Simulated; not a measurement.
Cell and atoms:

```xyz
8
Lattice="6.4514 0.0000 0.0000 0.0000 6.4514 0.0000 0.0000 0.0000 6.3875" Properties=species:S:1:pos:R:3 pbc="T T T"
S     3.2257    6.4514    0.0000
S     6.4514    3.2257    0.0000
S     6.4514    0.0000    3.1938
Ba    0.0000    0.0000    0.0000
S     3.2257    3.2257    3.1938
Ba    3.2257    3.2257    0.0000
Ba    3.2257    0.0000    3.1938
Ba    0.0000    3.2257    3.1938
```

Characterise the structure given above.

The structure is one of BaS. Strictly the space group is I4/mmm (No. 139, within 0.01 Å). It is a distorted form of a face-centred cubic structure, space group Fm-3m (No. 225) within 0.25 Å: rock salt (NaCl type). Cell content 4 Ba, 4 S; Z = 4. The polyhedra are BaS6 octahedra; they share corners and edges. Each S is bonded to six Ba in an octahedral arrangement at 3.19 to 3.23 Å. Ba is linked to six S in an octahedral arrangement at 3.19 to 3.23 Å. The bonds build a three-dimensional framework.

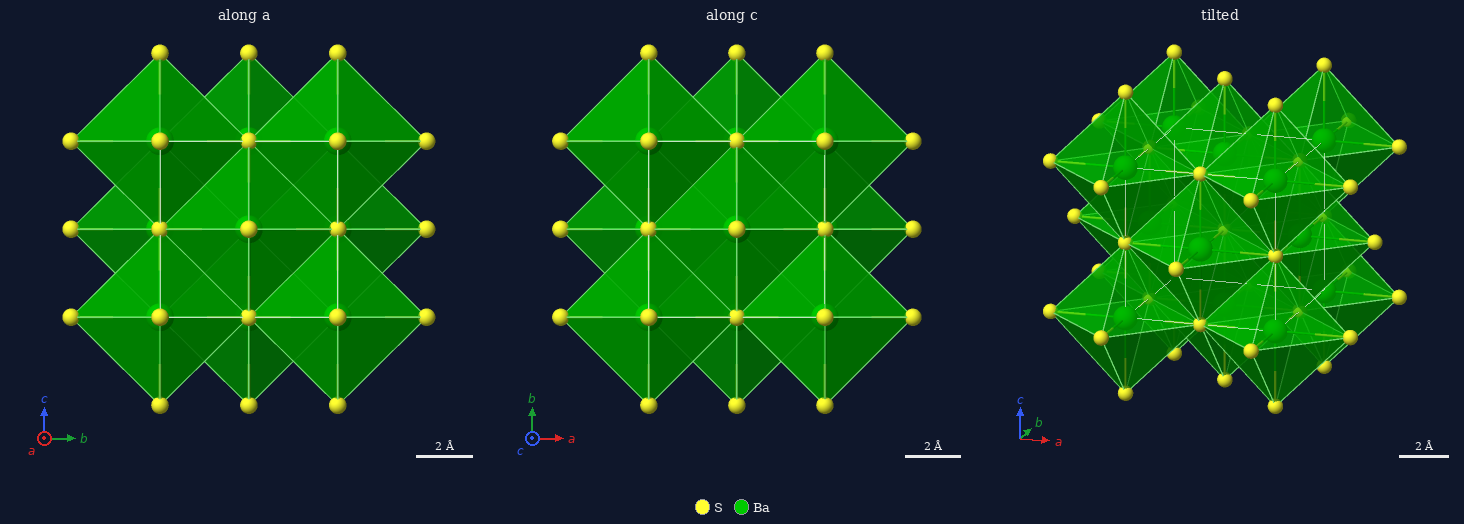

Structure drawing (polyhedral), viewed along the a axis, along the c axis and slightly off an axis. The wireframe shows the drawn cell (a repeat of the simulation cell). Some atoms of the next cells are drawn as well.

The cell started as a structure as deposited in the Crystallography Open Database. The cell was then strained or its atoms displaced on purpose. A calculation with the program used it as input.

Run time: the run behind this (2 atoms in its input) took 11 s of wall time on one thread of Intel Xeon Platinum 8488C (Sapphire Rapids), with a peak memory of 0.39 GiB. The command was `dft run input.yaml --threads 1 --pin off --max-ram 3072MiB --backend cpu --events-out ev --progress --plain --runs-dir out`. The host was shared, so the time is rough. The program was a development build.
